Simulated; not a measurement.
System: GaS, space group P6_3/mmc (No. 194).

Starting cell:
```yaml
crystal:
  lattice:
    - [3.56838, 0.00000, 0.00000]
    - [-1.78419, 3.09031, 0.00000]
    - [0.00000, 0.00000, 16.03299]
  atoms:
    - { symbol: Ga, position: [0.33333, 0.66667, 0.17401] }
    - { symbol: Ga, position: [0.66667, 0.33333, 0.67401] }
    - { symbol: Ga, position: [0.33333, 0.66667, 0.32599] }
    - { symbol: Ga, position: [0.66667, 0.33333, 0.82599] }
    - { symbol: S, position: [0.33333, 0.66667, 0.60624] }
    - { symbol: S, position: [0.66667, 0.33333, 0.10624] }
    - { symbol: S, position: [0.33333, 0.66667, 0.89376] }
    - { symbol: S, position: [0.66667, 0.33333, 0.39376] }
```

Calculation: infrared-active and silent optical phonons at the zone centre of an insulator with atoms at rest in the given cell, intensity summed over the level, zero macroscopic field, imaginary frequencies are negative; PAW. Level: PBEsol, no spin polarisation.

wave cutoff 420 eV; k mesh 12×12×2; occupations fixed; pressure 0 GPa.

What does the calculation give for the infrared spectrum of the zone-centre phonons?

The strongest infrared line is at 290.6 cm⁻¹, followed by 320.5 (7 % of it).

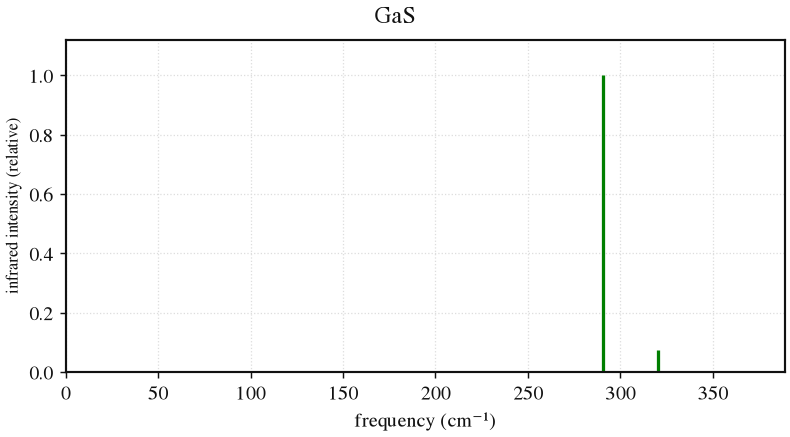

The spectrum is scaled to its strongest line. These are zero-field (TO) frequencies; inactive modes don't show.

Note: response not fully shown to be converged on the k mesh.

The PBEsol phonon run behind this took 7.7 min (wall time) on 2 threads of Arm Neoverse V1, with a peak memory of 3 GiB. Launch command: `dft run input.yaml --threads 2 --pin off --max-ram 7168MiB --backend cpu --events-out ev --progress --plain --runs-dir out`. The host was shared, and the program was a development build.
